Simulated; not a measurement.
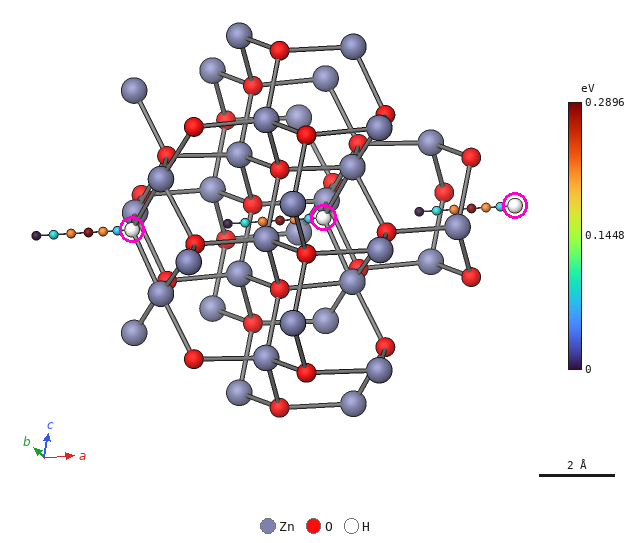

A search for the minimum-energy path of a defect cell of composition Zn6HO6 (13 atoms in the cell) by the nudged elastic band. Images are numbered from 0 (start) to 6 (end). The start is drawn whole; smaller spheres mark the moving atoms (H) in the later images, joined by lines and coloured by the energy of the image relative to the start. The picture is a ball-and-stick view of the atoms within 5.5 Å of the middle of the path, seen slightly off an axis. The moving atom is ringed, with any periodic copies. Bonds to atoms that aren't drawn are left out.

Method: DFT PBE, scalar-relativistic, plane waves, PAW.

Input file:
```yaml
crystal:
  lattice:
    - [0.0, 0.0, -5.2932331742]
    - [-4.9190861691, -2.8400357239, 0.0]
    - [1.0e-10, 5.6800714478, 0.0]
  atoms:
    - { symbol: Zn, position: [0.4998508675, 0.3334608793, 0.3334492764] }
    - { symbol: Zn, position: [0.4998483784, 0.6665148281, -1.1981e-05] }
    - { symbol: Zn, position: [0.4998899578, -4.33e-08, 0.6665071389] }
    - { symbol: Zn, position: [0.9988823524, 0.6787699, 0.6787997127] }
    - { symbol: Zn, position: [0.9989427984, 4.33e-08, 0.3211889687] }
    - { symbol: Zn, position: [0.9988591247, 0.3212407491, 3.08692e-05] }
    - { symbol: O, position: [0.1246624752, 0.3495200303, 0.3495256696] }
    - { symbol: O, position: [0.1246765683, 0.6504876825, 6.2895e-06] }
    - { symbol: O, position: [0.1247129032, 7.067e-07, 0.6504690884] }
    - { symbol: O, position: [0.6171159642, 0.6653569083, 0.6653560577] }
    - { symbol: O, position: [0.6171958805, -4.8412e-06, 0.3346045073] }
    - { symbol: O, position: [0.6171118924, 0.3346068624, -6.2895e-06] }
    - { symbol: H, position: [0.8931170689, -4.6392e-06, 6.96995e-05], spin: 0.36 }
basis:
  ecutwfc: 420
  xc_grid: 2
kpoints:
  mp_grid: { grid: [3, 3, 3], shift: [0.0, 0.0, 0.0] }
hamiltonian:
  xc: pbe
scf:
  occupations: { method: gaussian, width: 0.02 }
output:
  forces: true
magnetization:
  spin_polarized: true
neb:
  images: 5
  f_tol: 0.05
  max_iterations: 70
  order_check: false
  final_atoms:
    - { symbol: Zn, position: [0.4989427984, 0.3211889687, 0.3211889254] }
    - { symbol: Zn, position: [0.4988823524, 0.6787997127, 2.98127e-05] }
    - { symbol: Zn, position: [0.4988591247, 3.08692e-05, 0.6787901201] }
    - { symbol: Zn, position: [0.9998899578, 0.6665071389, 0.6665071822] }
    - { symbol: Zn, position: [0.9998483784, -1.1981e-05, 0.3334731908] }
    - { symbol: Zn, position: [0.9998508675, 0.3334492764, -1.16029e-05] }
    - { symbol: O, position: [0.1171958805, 0.3346045073, 0.3346093485] }
    - { symbol: O, position: [0.1171159642, 0.6653560577, -8.506e-07] }
    - { symbol: O, position: [0.1171118924, -6.2895e-06, 0.665386848] }
    - { symbol: O, position: [0.6247129032, 0.6504690884, 0.6504683818] }
    - { symbol: O, position: [0.6246765683, 6.2895e-06, 0.349518607] }
    - { symbol: O, position: [0.6246624752, 0.3495256696, 5.6393e-06] }
    - { symbol: H, position: [0.3931170689, 6.96995e-05, 7.43387e-05] }
```

Run as
```bash
dft run input.yaml --threads 4 --pin off --max-ram 10240MiB --backend cpu --events-out ev --progress --plain --runs-dir out
```

Question: What moves, how far, and at what cost in energy?

Answer: The H atom travels furthest, 2.65 Å from end to end, along −a, on a straight line. At the highest image its nearest neighbour (Zn) is 2.02 Å away, against 1.91 Å at the start, and the surrounding atoms stand up to 0.07 Å off the mean of their end positions. The barrier is about 0.290 eV in both directions, with image 3 at the top; the ends have the same energy. The band converged in 4 iterations, with a climbing image at the top.

Limits of the set-up: the k-point mesh is coarse for a cell with partly filled bands; the periodic images lie only 5.3 Å apart, so the values are limited by the cell's size.

Timing: a run of the PBE path search behind this (13 atoms in its input) needed 6.8 min of wall time on 4 threads of Arm Neoverse V1, with a peak memory of 1.8 GiB. The host was shared, and the program was a development build.
